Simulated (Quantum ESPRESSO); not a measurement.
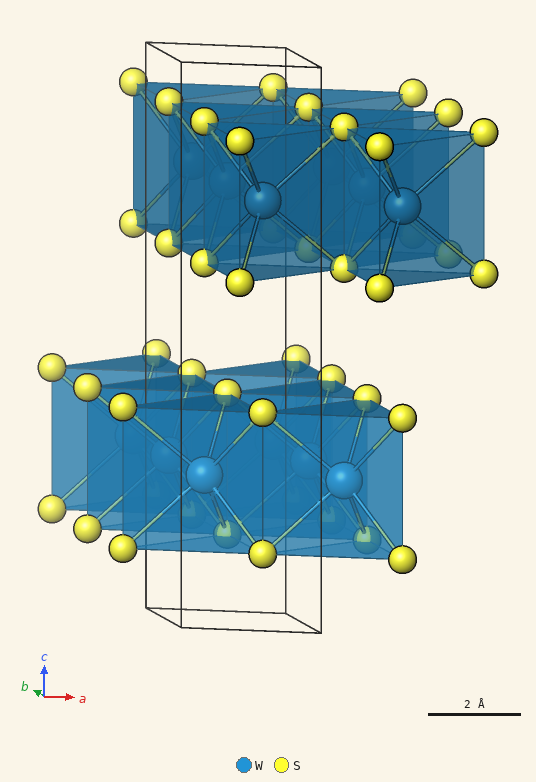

Figure 1. The structure (polyhedral view of the cell of the calculation, repeated 2 × 3 × 1, seen slightly off an axis; polyhedra are completed across the faces of the cell).

## Electronic-structure run, with input and output: WS2 (part 1 of 3)

- system: WS2 (P6₃/mmc, 6 atoms in the cell)
- method: Kohn-Sham DFT of a periodic cell, PBE, spin-orbit coupling, PseudoDojo 0.4 FR PBE standard, no spin polarisation (Quantum ESPRESSO 7.5)

The structure derives from an entry of the Crystallography Open Database.

### Output
```
This program is part of the open-source Quantum ESPRESSO suite
     for quantum simulation of materials; please cite
         "P. Giannozzi et al., J. Phys.:Condens. Matter 21 395502 (2009);
         "P. Giannozzi et al., J. Phys.:Condens. Matter 29 465901 (2017);
         "P. Giannozzi et al., J. Chem. Phys. 152 154105 (2020);
          URL
     in publications or presentations arising from this work. More details at

     Message from routine setup:
     using ibrav=0 with symmetry is DISCOURAGED, use correct ibrav instead

     K-points division:     npool     =       2
     Subspace diagonalization in iterative solution of the eigenvalue problem:
     a serial algorithm will be used

     G-vector sticks info
     --------------------
     sticks:   dense  smooth     PW     G-vecs:    dense   smooth      PW
     Sum         745     745    211                63777    63777    9843

     Using Slab Decomposition

     bravais-lattice index     =            0
     lattice parameter (alat)  =       6.0093  a.u.
     unit-cell volume          =     738.7398 (a.u.)^3
     number of atoms/cell      =            6
     number of atomic types    =            2
     number of electrons       =        52.00
     number of Kohn-Sham states=           72
     kinetic-energy cutoff     =      74.0000  Ry
     charge density cutoff     =     296.0000  Ry
     scf convergence threshold =      1.2E-09
     mixing beta               =       0.5000
     number of iterations used =            8  plain     mixing
     Exchange-correlation= PBE
                           (   1   4   3   4   0   0   0)
     Non magnetic calculation with spin-orbit

     celldm(1)=   6.009329  celldm(2)=   0.000000  celldm(3)=   0.000000
     celldm(4)=   0.000000  celldm(5)=   0.000000  celldm(6)=   0.000000

     crystal axes: (cart. coord. in units of alat)
               a(1) = (   1.000000   0.000000   0.000000 )
               a(2) = (  -0.500000   0.866025   0.000000 )
               a(3) = (   0.000000   0.000000   3.930818 )

     reciprocal axes: (cart. coord. in units 2 pi/alat)
               b(1) = (  1.000000  0.577350 -0.000000 )
               b(2) = (  0.000000  1.154701  0.000000 )
               b(3) = (  0.000000 -0.000000  0.254400 )

     PseudoPot. # 1 for W  read from file:
     W.upf
     Pseudo is Norm-conserving + core correction, Zval = 14.0
     Generated using ONCVPSP code by D. R. Hamann
     Using radial grid of 1396 points, 14 beta functions with:
                l(1) =   0
                l(2) =   0
                l(3) =   1
                l(4) =   1
                l(5) =   1
                l(6) =   1
                l(7) =   2
                l(8) =   2
                l(9) =   2
               l(10) =   2
               l(11) =   3
               l(12) =   3
               l(13) =   3
               l(14) =   3

     PseudoPot. # 2 for S  read from file:
     S.upf
     Pseudo is Norm-conserving + core correction, Zval =  6.0
     Generated using ONCVPSP code by D. R. Hamann
     Using radial grid of 1146 points, 10 beta functions with:
                l(1) =   0
                l(2) =   0
                l(3) =   1
                l(4) =   1
                l(5) =   1
                l(6) =   1
                l(7) =   2
                l(8) =   2
                l(9) =   2
               l(10) =   2

     atomic species   valence    mass     pseudopotential
     W                14.00   183.84000     W ( 1.00)
     S                 6.00    32.06000     S ( 1.00)

     24 Sym. Ops., with inversion, found (12 have fractional translation)

   Cartesian axes

     site n.     atom                  positions (alat units)
         1        W      tau(   1) = (   0.5000000   0.2886751   2.9481132  )
         2        W      tau(   2) = (  -0.0000000   0.5773503   0.9827044  )
         3        S      tau(   3) = (   0.5000000   0.2886751   1.4740566  )
         4        S      tau(   4) = (  -0.0000000   0.5773503   3.4394654  )
         5        S      tau(   5) = (   0.5000000   0.2886751   0.4913522  )
         6        S      tau(   6) = (  -0.0000000   0.5773503   2.4567610  )

     number of k points=    28  Fermi-Dirac smearing, width (Ry)=  0.0037
                       cart. coord. in units 2pi/alat
        k(    1) = (   0.0000000   0.0000000   0.0000000), wk =   0.0033333
        k(    2) = (   0.0000000   0.0000000   0.0848000), wk =   0.0066667
        k(    3) = (   0.0000000   0.1154701   0.0000000), wk =   0.0200000
        k(    4) = (   0.0000000   0.1154701   0.0848000), wk =   0.0400000
        k(    5) = (   0.0000000   0.2309401   0.0000000), wk =   0.0200000
        k(    6) = (   0.0000000   0.2309401   0.0848000), wk =   0.0400000
        k(    7) = (   0.0000000   0.3464102   0.0000000), wk =   0.0200000
        k(    8) = (   0.0000000   0.3464102   0.0848000), wk =   0.0400000
        k(    9) = (   0.0000000   0.4618802   0.0000000), wk =   0.0200000
        k(   10) = (   0.0000000   0.4618802   0.0848000), wk =   0.0400000
        k(   11) = (   0.0000000  -0.5773503   0.0000000), wk =   0.0100000
        k(   12) = (   0.0000000  -0.5773503   0.0848000), wk =   0.0200000
        k(   13) = (   0.1000000   0.1732051   0.0000000), wk =   0.0200000
        k(   14) = (   0.1000000   0.1732051   0.0848000), wk =   0.0400000
        k(   15) = (   0.1000000   0.2886751   0.0000000), wk =   0.0400000
        k(   16) = (   0.1000000   0.2886751   0.0848000), wk =   0.0800000
        k(   17) = (   0.1000000   0.4041452   0.0000000), wk =   0.0400000
        k(   18) = (   0.1000000   0.4041452   0.0848000), wk =   0.0800000
        k(   19) = (   0.1000000   0.5196152   0.0000000), wk =   0.0400000
        k(   20) = (   0.1000000   0.5196152   0.0848000), wk =   0.0800000
        k(   21) = (   0.2000000   0.3464102   0.0000000), wk =   0.0200000
        k(   22) = (   0.2000000   0.3464102   0.0848000), wk =   0.0400000
        k(   23) = (   0.2000000   0.4618802   0.0000000), wk =   0.0400000
        k(   24) = (   0.2000000   0.4618802   0.0848000), wk =   0.0800000
        k(   25) = (   0.2000000   0.5773503   0.0000000), wk =   0.0200000
        k(   26) = (   0.2000000   0.5773503   0.0848000), wk =   0.0400000
        k(   27) = (   0.3000000   0.5196152   0.0000000), wk =   0.0200000
        k(   28) = (   0.3000000   0.5196152   0.0848000), wk =   0.0400000

     Dense  grid:    63777 G-vectors     FFT dimensions: (  36,  36, 144)

     Initial potential from superposition of free atoms

     starting charge      51.9988, renormalised to      52.0000
     Starting wfcs are   72 randomized atomic wfcs

     Self-consistent Calculation

     iteration #  1     ecut=    74.00 Ry     beta= 0.50
     Davidson diagonalization with overlap
     ethr =  1.00E-02,  avg # of iterations =  4.5

     Threshold (ethr) on eigenvalues was too large:
     Diagonalizing with lowered threshold

     Davidson diagonalization with overlap
     ethr =  2.83E-04,  avg # of iterations =  4.0

     total energy              =    -392.61057046 Ry
     estimated scf accuracy    <       0.17888364 Ry

     iteration #  2     ecut=    74.00 Ry     beta= 0.50
     Davidson diagonalization with overlap
     ethr =  3.44E-04,  avg # of iterations =  2.0

     total energy              =    -392.62984453 Ry
     estimated scf accuracy    <       0.03942385 Ry

     iteration #  3     ecut=    74.00 Ry     beta= 0.50
     Davidson diagonalization with overlap
     ethr =  7.58E-05,  avg # of iterations =  4.0

     total energy              =    -392.63642974 Ry
     estimated scf accuracy    <       0.05143023 Ry

     iteration #  4     ecut=    74.00 Ry     beta= 0.50
     Davidson diagonalization with overlap
     ethr =  7.58E-05,  avg # of iterations =  2.0

     total energy              =    -392.64332448 Ry
     estimated scf accuracy    <       0.00132038 Ry

     iteration #  5     ecut=    74.00 Ry     beta= 0.50
     Davidson diagonalization with overlap
     ethr =  2.54E-06,  avg # of iterations =  6.6

     total energy              =    -392.64353681 Ry
     estimated scf accuracy    <       0.00047452 Ry

     iteration #  6     ecut=    74.00 Ry     beta= 0.50
     Davidson diagonalization with overlap
     ethr =  9.13E-07,  avg # of iterations =  2.0

     total energy              =    -392.64360552 Ry
     estimated scf accuracy    <       0.00000802 Ry

     iteration #  7     ecut=    74.00 Ry     beta= 0.50
     Davidson diagonalization with overlap
     ethr =  1.54E-08,  avg # of iterations =  4.0

     total energy              =    -392.64361082 Ry
     estimated scf accuracy    <       0.00000278 Ry

     iteration #  8     ecut=    74.00 Ry     beta= 0.50
     Davidson diagonalization with overlap
     ethr =  5.35E-09,  avg # of iterations =  2.0

     total energy              =    -392.64361127 Ry
     estimated scf accuracy    <       0.00000018 Ry

     iteration #  9     ecut=    74.00 Ry     beta= 0.50
     Davidson diagonalization with overlap
     ethr =  3.47E-10,  avg # of iterations =  4.0

     total energy              =    -392.64361133 Ry
     estimated scf accuracy    <       0.00000009 Ry

     iteration # 10     ecut=    74.00 Ry     beta= 0.50
     Davidson diagonalization with overlap
     ethr =  1.79E-10,  avg # of iterations =  2.0

     total energy              =    -392.64361133 Ry
     estimated scf accuracy    <       0.00000001 Ry

     iteration # 11     ecut=    74.00 Ry     beta= 0.50
     Davidson diagonalization with overlap
     ethr =  2.42E-11,  avg # of iterations =  3.4

     End of self-consistent calculation

          k = 0.0000 0.0000 0.0000 (  7979 PWs)   bands (ev):

   -63.1678 -63.1678 -63.1678 -63.1678 -34.5491 -34.5491 -34.5491 -34.5491
   -24.8305 -24.8305 -24.8304 -24.8304 -24.6816 -24.6816 -24.6816 -24.6816
    -4.2666  -4.2666  -4.0823  -4.0823  -2.6949  -2.6949  -2.3402  -2.3402
     3.7881   3.7881   4.6996   4.6996   7.5817   7.5817   7.5923   7.5923
     7.6024   7.6024   7.8694   7.8694   7.8763   7.8763   8.8435   8.8435
     8.9001   8.9001   9.0651   9.0651   9.1094   9.1094   9.6839   9.6839
    10.2137  10.2137  11.2851  11.2851  13.4319  13.4319  13.4351  13.4351
    13.4497  13.4497  13.5176  13.5176  13.6971  13.6971  13.7376  13.7376
    13.8102  13.8102  13.8501  13.8501  15.8630  15.8630  16.0990  16.0990

          k = 0.0000 0.0000 0.0848 (  7949 PWs)   bands (ev):

   -63.1678 -63.1678 -63.1678 -63.1678 -34.5491 -34.5491 -34.5491 -34.5491
   -24.8305 -24.8305 -24.8304 -24.8304 -24.6816 -24.6816 -24.6816 -24.6816
    -4.2263  -4.2263  -4.1350  -4.1350  -2.6015  -2.6015  -2.4252  -2.4252
     3.9792   3.9792   4.4230   4.4230   7.5948   7.5948   7.5998   7.5998
     7.8385   7.8385   7.8647   7.8647   8.0523   8.0523   8.8118   8.8118
     8.8924   8.8924   8.9954   8.9954   9.0761   9.0761   9.0983   9.0983
    10.7365  10.7365  11.1531  11.1531  13.4343  13.4343  13.4426  13.4426
    13.4561  13.4561  13.4973  13.4973  13.7379  13.7379  13.7552  13.7552
    13.7914  13.7914  13.8138  13.8138  15.9256  15.9256  16.0438  16.0438

          k = 0.0000 0.1155 0.0000 (  7949 PWs)   bands (ev):

   -63.1661 -63.1661 -63.1661 -63.1661 -34.5552 -34.5552 -34.5552 -34.5552
   -24.8345 -24.8345 -24.8344 -24.8344 -24.7073 -24.7073 -24.7073 -24.7073
    -4.1024  -4.1024  -3.9185  -3.9185  -2.6273  -2.6273  -2.2882  -2.2882
     3.9834   3.9834   4.8925   4.8925   7.2739   7.2739   7.2894   7.2894
     7.3397   7.3397   7.9050   7.9050   7.9255   7.9255   8.3565   8.3565
     8.7226   8.7226   8.7383   8.7383   9.0526   9.0526   9.8662   9.8662
    10.2063  10.2063  10.9736  10.9736  13.2041  13.2041  13.3061  13.3061
    13.4573  13.4573  13.5050  13.5050  13.6089  13.6089  13.6600  13.6600
    13.8742  13.8742  13.9213  13.9213  16.5987  16.5987  16.8237  16.8237

          k = 0.0000 0.1155 0.0848 (  7945 PWs)   bands (ev):

   -63.1661 -63.1661 -63.1661 -63.1661 -34.5552 -34.5552 -34.5552 -34.5552
   -24.8345 -24.8345 -24.8344 -24.8344 -24.7073 -24.7073 -24.7073 -24.7073
    -4.0623  -4.0623  -3.9714  -3.9714  -2.5372  -2.5372  -2.3688  -2.3688
     4.1700   4.1700   4.6102   4.6102   7.2831   7.2831   7.2929   7.2929
     7.6783   7.6783   7.9071   7.9071   7.9254   7.9254   8.2089   8.2089
     8.7248   8.7248   8.7324   8.7324   9.0988   9.0988   9.3839   9.3839
    10.6133  10.6133  10.8947  10.8947  13.2374  13.2374  13.2868  13.2868
    13.4921  13.4921  13.5149  13.5149  13.5923  13.5923  13.6227  13.6227
    13.8914  13.8914  13.9137  13.9137  16.6550  16.6550  16.7680  16.7680

          k = 0.0000 0.2309 0.0000 (  7936 PWs)   bands (ev):

   -63.1618 -63.1618 -63.1618 -63.1618 -34.5713 -34.5713 -34.5713 -34.5713
   -24.8568 -24.8568 -24.8567 -24.8567 -24.7618 -24.7618 -24.7618 -24.7618
    -3.6446  -3.6446  -3.4653  -3.4653  -2.4388  -2.4388  -2.1456  -2.1456
     4.4836   4.4836   5.3474   5.3474   6.4055   6.4055   6.4880   6.4880
     6.7579   6.7579   7.4328   7.4328   8.1353   8.1353   8.1867   8.1867
     8.3226   8.3226   8.3627   8.3627   8.8602   8.8602   9.6305   9.6305
    10.0078  10.0078  10.1915  10.1915  12.6642  12.6642  13.1642  13.1642
    13.2728  13.2728  13.4657  13.4657  13.6504  13.6504  13.8653  13.8653
    14.4185  14.4185  14.5591  14.5591  17.7887  17.7887  18.1670  18.1670

          k = 0.0000 0.2309 0.0848 (  7934 PWs)   bands (ev):
```

The PBE band structure with spin-orbit coupling behind this (6 atoms in its input) took 26 min (wall time) on 2 MPI ranks of Arm Neoverse V1. The host was shared with other jobs.
